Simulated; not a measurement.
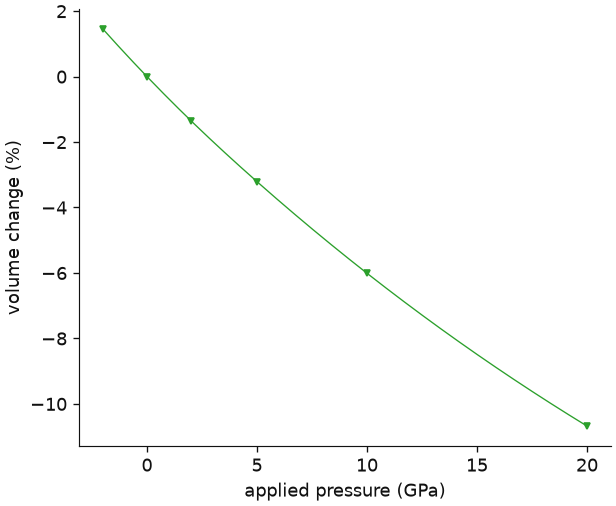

Volume change against applied pressure for Ti₃Si, space group P6_3/mmc (No. 194).

The volume change falls from 1.45 % at applied pressure −2 GPa to −10.68 % at 20 GPa. The solid is metallic at every point.

Computed with an electronic-structure code: volume, enthalpy and cell of a crystal along a series of hydrostatic pressures at zero temperature, keeping its symmetry; changes are against the given cell; the k mesh follows the cell and the gap; plane waves with PAW datasets, Γ-centred k mesh. Level: r2SCAN, no spin polarisation.

- wave cutoff: 500 eV
- occupations: Gaussian
- k mesh at zero pressure: 6×6×8
- smearing width at zero pressure: 0.1 eV

Cell as given: a = 5.629 Å, b = 5.629 Å, c = 4.504 Å, α = 90.00°, β = 90.00°, γ = 120.00°; 8 atoms.

One of the inputs:
```
crystal:
  lattice:
    - [5.5663614962, 0.0, 0.0]
    - [-2.7831807481, 4.8206104623, 0.0]
    - [0.0, 0.0, 4.4549031517]
  atoms:
    - { symbol: Ti, position: [0.3437241349, 0.1718620675, 0.75] }
    - { symbol: Ti, position: [0.8281379325, 0.1718620675, 0.75] }
    - { symbol: Ti, position: [0.8281379325, 0.6562758651, 0.75] }
    - { symbol: Ti, position: [0.6562758651, 0.8281379325, 0.25] }
    - { symbol: Ti, position: [0.1718620675, 0.8281379325, 0.25] }
    - { symbol: Ti, position: [0.1718620675, 0.3437241349, 0.25] }
    - { symbol: Si, position: [0.3333333333, 0.6666666667, 0.75] }
    - { symbol: Si, position: [0.6666666667, 0.3333333333, 0.25] }
basis:
  ecutwfc: 500
kpoints:
  mp_grid: { grid: [6, 6, 8] }
hamiltonian:
  xc: r2scan
scf:
  occupations: { method: gaussian, width: 0.1 }
output:
  forces: true
  stress: true
  eigenvalues: true
relax:
  adjacent_minimum: "off"
  f_tol: 0.008
  max_steps: 50
  cell: { stress_tol: 0.08, p_target: 5.0 }
```

Run as:
```bash
dft run input.yaml --threads 2 --pin off --max-ram 5120MiB --backend cpu --events-out ev --progress --plain --runs-dir out
```

Cost: 6 timed runs behind this (inputs of 8 atoms) needed 39 to 49 s of wall time each (median 47 s), on 2 threads of Intel Xeon Platinum 8259CL (Skylake/Cascade Lake). Of these: r2SCAN cell relaxation, 46 s. The hosts were shared, so the times are rough. The program was a development build.
